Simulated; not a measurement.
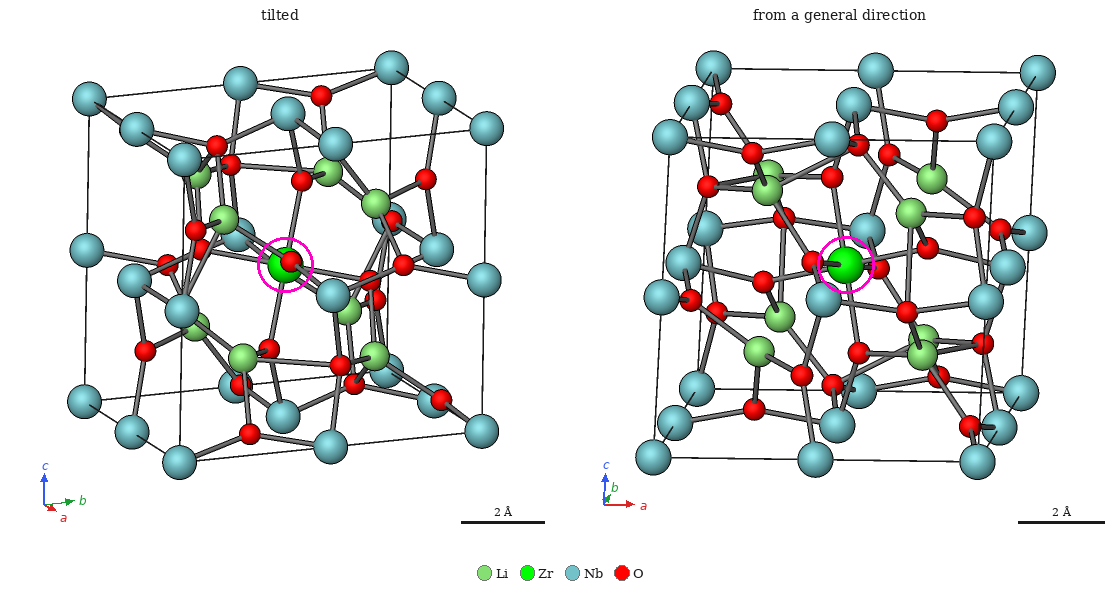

An orthographic ball-and-stick view of the structure, slightly off an axis and from a general direction. The lines enclose the supercell; boundary atoms appear with their images. The host is LiNbO3, in a cell of 40 sites, and the cell is neutral. A ring marks the defect's site.

### Describe the defect.

Zirconium on a niobium site (a substitutional impurity). It is bonded to six O in an octahedral arrangement at about 2.1 Å.

Computational set-up: unnamed code, DFT PBE, scalar-relativistic, plane waves, PAW, 420 eV cutoff, a 2×2×2 k-point grid, Gaussian smearing of 0.01 eV, collinear spins.

### Is there a net moment in the defective cell?

Yes, a net moment of 1.0 μB per cell in this solution.

The atoms were relaxed in the host's cell with DFT PBE, scalar-relativistic, plane waves, PAW.

The PBE relaxation behind this (40 atoms in its input) took 2.5 min of wall time on 4 threads of virtual AMD Turin (Zen 5), with a peak memory of 1.8 GiB. The machine was shared, so the time is rough. The program was a development build.
